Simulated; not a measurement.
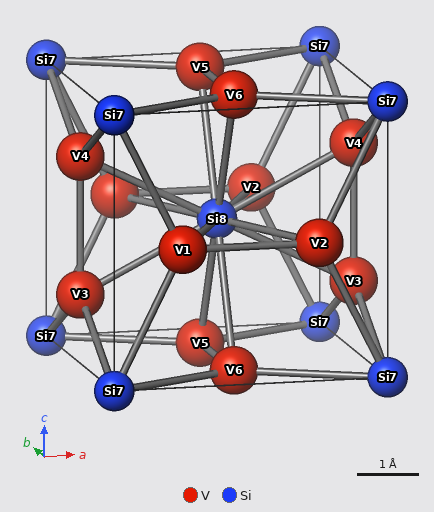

Starting structure of solid V3Si (set up in Pm-3n) (coarse preliminary run). The picture is a ball-and-stick view of the cell of the calculation, seen slightly off an axis.

All numbers below come from DFT PBE+D3(BJ), scalar-relativistic, plane waves, PAW.

The input:
```yaml
crystal:
  lattice:
    - [4.68365955, 0.0, 0.0]
    - [0.0, 4.68365955, 0.0]
    - [0.0, 0.0, 4.68365955]
  atoms:
    - { symbol: V, position: [0.25, 0.0, 0.5] }
    - { symbol: V, position: [0.75, 0.0, 0.5] }
    - { symbol: V, position: [0.0, 0.5, 0.25] }
    - { symbol: V, position: [0.0, 0.5, 0.75] }
    - { symbol: V, position: [0.5, 0.75, 0.0] }
    - { symbol: V, position: [0.5, 0.25, 0.0] }
    - { symbol: Si, position: [0.0, 0.0, 0.0] }
    - { symbol: Si, position: [0.5, 0.5, 0.5] }
basis:
  ecutwfc: 420
kpoints:
  mp_grid: { grid: [4, 4, 4] }
hamiltonian:
  xc: pbe
  dispersion: d3bj
scf:
  occupations: { method: gaussian, width: 0.1 }
  lower_state_search: "off"
output:
  forces: true
  stress: true
  eigenvalues: true
relax:
  adjacent_minimum: "off"
  f_tol: 0.04
  max_steps: 70
  cell: { stress_tol: 0.4 }
```

Launched with:
```bash
dft run input.yaml --threads 1 --pin off --max-ram 2048MiB --backend cpu --events-out ev --progress --plain --runs-dir out
```

Q: Where does the relaxation end?

A: No atom moves by more than 0.005 Å relative to the cell. Cell: a = b = c 4.684 → 4.631 Å (−1.1 %). Volume −3.3 %. Near-neighbour distances that change, for instance: V1–V3 2.868 → 2.836 Å, V1–Si7 2.618 → 2.589 Å, V1–V2 2.342 → 2.316 Å. The space group stays Pm-3n (No. 223). Over 1 accepted move (2 points after the start) the energy falls by 9.4 meV per atom. All forces vanish by symmetry, so only the cell relaxes. Pressure: −6.73 GPa at the start and −0.20 GPa at the end. The SCF was repeated once at an unchanged geometry on a basis and grid sized afresh for the cell, which shifted the energy by 0.2 meV per atom at most. Cost: 8.7 s on 1 thread of Arm Neoverse V2, on a shared host, peak memory 0.37 GiB.

History of the run:

| step | E − E(0), meV/atom | pressure, GPa | volume, Å³/atom | note |
| --- | --- | --- | --- | --- |
| 0 | 0.00 | -6.73 | 12.843 |  |
| 1 | -9.66 | -0.20 | 12.418 |  |
| 2 | -9.44 | -0.20 | 12.418 | same geometry, new basis |

The end point in the same view:

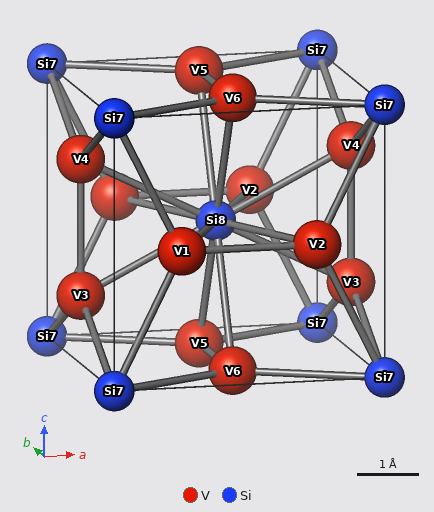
